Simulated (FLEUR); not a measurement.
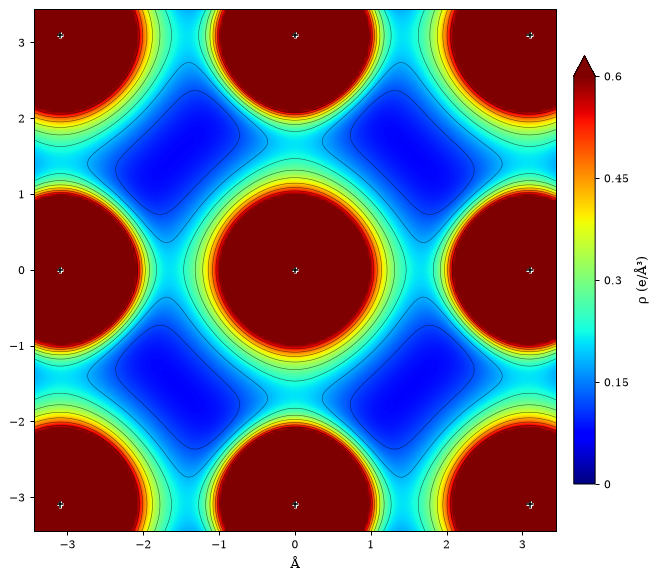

The electron density on a plane through atoms (crosses mark nuclei in the plane).

Level of theory: Kohn-Sham DFT of a periodic cell, PBEsol, all-electron (FLEUR).

Candidates:
A. Pd, a = 3.89 Å, b = 3.89 Å, c = 3.89 Å, α = 90.00°, β = 90.00°, γ = 90.00°. Space group Fm-3m.
B. YSb, a = 6.19 Å, b = 6.19 Å, c = 6.19 Å, α = 90.00°, β = 90.00°, γ = 90.00°. Space group Fm-3m.
C. SnTe, a = 7.72 Å, b = 4.46 Å, c = 4.46 Å, α = 90.00°, β = 125.26°, γ = 90.00°. Space group P1; changed on purpose from its base cell (atoms moved at random by about 0.05 A).

Which system is this?

Answer. Candidate B: YSb on the (100) plane of the conventional cell, which holds Sb and Y. Y–Sb (3.10 Å): ρ at the midpoint is about 0.22 e/Å³.

Timing: 3 timed runs behind this (PBEsol single point) needed 23 s to 30 min of wall time each, on one thread of various AMD EPYC, Arm Neoverse and Intel Xeon processors. The hosts were shared, so the times are rough.
